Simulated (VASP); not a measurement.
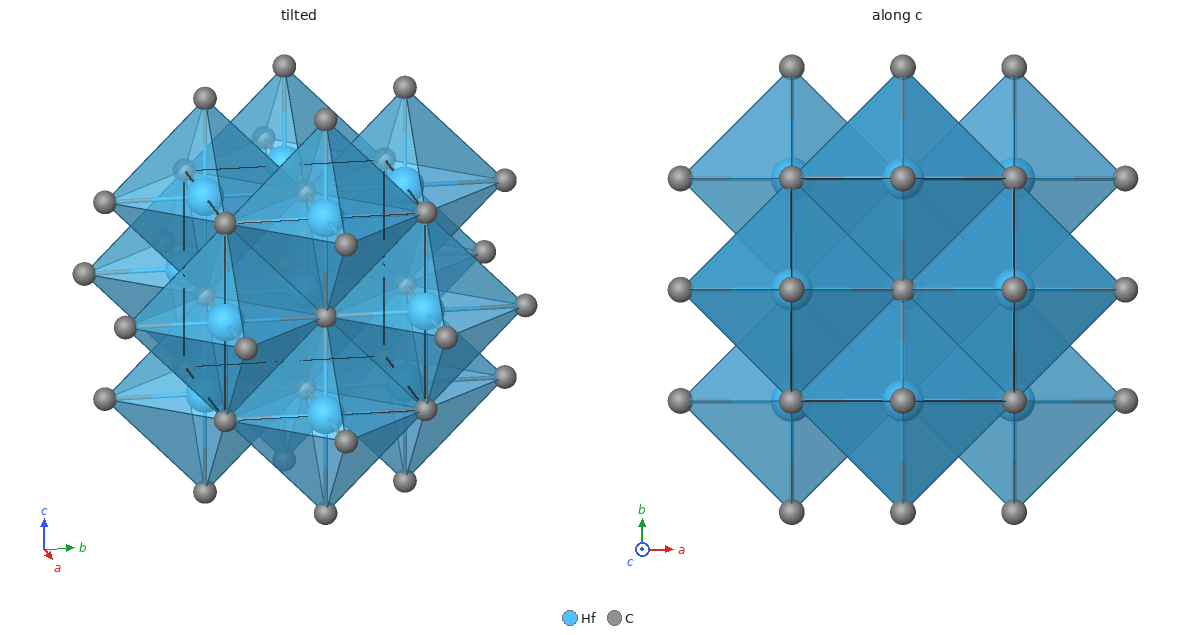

HfC, rock salt (NaCl type), space group Fm-3m (No. 225), a = 4.650 Å, b = 4.650 Å, c = 4.650 Å, α = 90.00°, β = 90.00°, γ = 90.00°. Polyhedral representation of a periodic structure, projected slightly off an axis and along the c axis. The frame is the conventional unit cell; atoms at its boundary are shown with their periodic copies. Some neighbours outside the box are added. This one geometry was run with nine functionals. The cell is a structure as deposited in the Crystallography Open Database.

Alike in all runs: VASP 6.6.1; VASP's PAW PBE potentials, release 64 (Hf_pv, C); cutoff 520 eV; k mesh 10 × 10 × 10 on the run's cell of 2 atoms; occupations fermi-dirac, width 0.05 eV; no spin polarisation; no spin-orbit coupling. All runs are metallic. One further level without a band path is left out.

| level | pressure (GPa) |
| --- | --- |
| PW91 | 0.3 |
| rSCAN | ? |
| AM05 | -7.9 |
| revPBE | 2.5 |
| MS2 | -5.8 |
| SCAN | -5.9 |
| revTPSS | -4.4 |
| r2SCAN | -2.5 |
| RPBE | 3.5 |

**What does rSCAN give?**

Pressure -3.5 GPa. That is between revTPSS and r2SCAN in pressure.

**Order the levels by the equilibrium volume that these pressures point to, smallest first.**

AM05 (-7.9 GPa), SCAN (-5.9 GPa), MS2 (-5.8 GPa), revTPSS (-4.4 GPa), rSCAN (-3.5 GPa), r2SCAN (-2.5 GPa), PW91 (0.3 GPa), revPBE (2.5 GPa), RPBE (3.5 GPa). A higher pressure at one volume points to a larger equilibrium volume, as long as the bulk moduli are alike; rows a few tenths of a GPa apart can't be told apart.

Caveat: rows whose functional differs from that of their potentials carry a shift in pressure and volume, which can reorder them; spin-orbit coupling is left out, which matters for Hf, if less for volumes and forces than for levels.

Cost: 9 timed runs behind this (inputs of 2 atoms) needed 13 s to 2 min of wall time each (median 56 s), on one MPI rank of various AMD EPYC and Intel Xeon processors. Among them: revPBE band structure, 13 s; RPBE band structure, 19 s; AM05 band structure, 49 s; revTPSS band structure, 69 s; rSCAN band structure, 97 s; SCAN band structure, 2 min. Launch command: `mpirun -np 1 vasp_std > vasp.out`. This isn't a like-for-like benchmark. The hosts were shared with other jobs.
